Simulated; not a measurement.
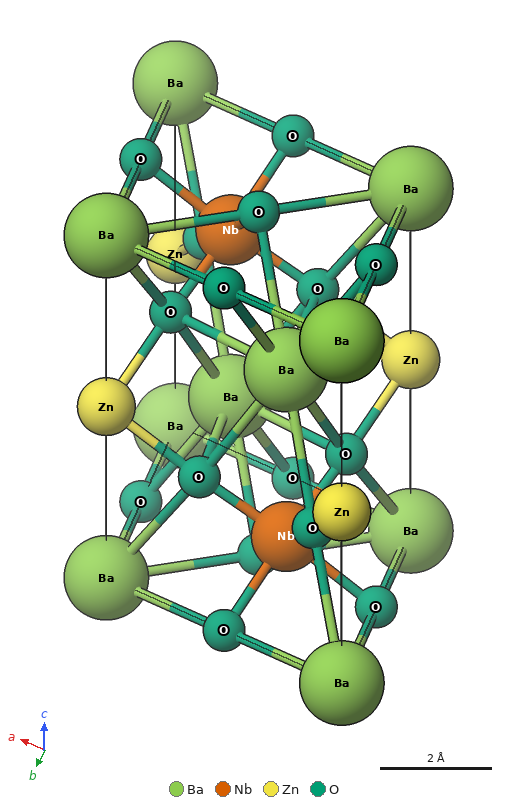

Ball-and-stick representation of a periodic structure, projected from a general direction. Atoms at the boundary of the simulation cell (the box) are drawn once for each face, edge or corner they touch.

Input used:
```yaml
crystal:
  lattice:
    - [5.7883717576, 0.0, 0.0]
    - [-2.8941858788, 5.0128769887, 0.0]
    - [0.0, 0.0, 7.1103482538]
  atoms:
    - { symbol: Ba, position: [0.6666666667, 0.3333333333, 0.3351139429] }
    - { symbol: Ba, position: [0.3333333333, 0.6666666667, 0.6648860571] }
    - { symbol: Ba, position: [0.0, 0.0, 0.0] }
    - { symbol: Nb, position: [0.3333333333, 0.6666666667, 0.177364778] }
    - { symbol: Nb, position: [0.6666666667, 0.3333333333, 0.822635222] }
    - { symbol: Zn, position: [0.0, 0.0, 0.5] }
    - { symbol: O, position: [0.827774933, 0.172225067, 0.6757684581] }
    - { symbol: O, position: [0.827774933, 0.6555498659, 0.6757684581] }
    - { symbol: O, position: [0.3444501341, 0.172225067, 0.6757684581] }
    - { symbol: O, position: [0.6555498659, 0.827774933, 0.3242315419] }
    - { symbol: O, position: [0.172225067, 0.3444501341, 0.3242315419] }
    - { symbol: O, position: [0.172225067, 0.827774933, 0.3242315419] }
    - { symbol: O, position: [0.5, 0.0, 0.0] }
    - { symbol: O, position: [0.0, 0.5, 0.0] }
    - { symbol: O, position: [0.5, 0.5, 0.0] }
kpoints:
  mp_grid: { grid: [6, 6, 2] }
  band_path:
    path:
      - [0.0, 0.0, 0.0]
      - [0.5, 0.0, 0.0]
      - [0.3333333333, 0.3333333333, 0.0]
      - [0.0, 0.0, 0.5]
      - [0.5, 0.0, 0.5]
      - [0.3333333333, 0.3333333333, 0.5]
      - [0.0, 0.0, 0.15]
    npoints: 1
hamiltonian:
  xc: hse06
scf:
  occupations: { method: fixed }
  n_extra_bands: 7
output:
  forces: true
  stress: true
  eigenvalues: true
```

Theory: DFT, HSE06, plane waves, PAW. Numerical settings: a basis cut at 420 eV, a 6×6×2 mesh of k-points, no spin polarisation.

**Metal or not?**

An insulator at this level, with a gap of 4.35 eV, indirect; the smallest direct gap is 4.57 eV.

**Would the cell expand or shrink if it could?**

The computed pressure is -1.8 GPa (stretched: it would shrink).

Its origin is a structure listed in the Materials Project. Earlier steps of the study, as a rule a relaxation of our own, may have changed the cell and positions, so they can lie some per cent off the listed ones. It was the input of a calculation with the program.

Time and hardware: the HSE06 single point behind this (15 atoms in its input) needed 3 min on one NVIDIA H100 GPU, with 2 threads of AMD EPYC 7R13 (Zen 3). The host was shared, and the program was a development build.
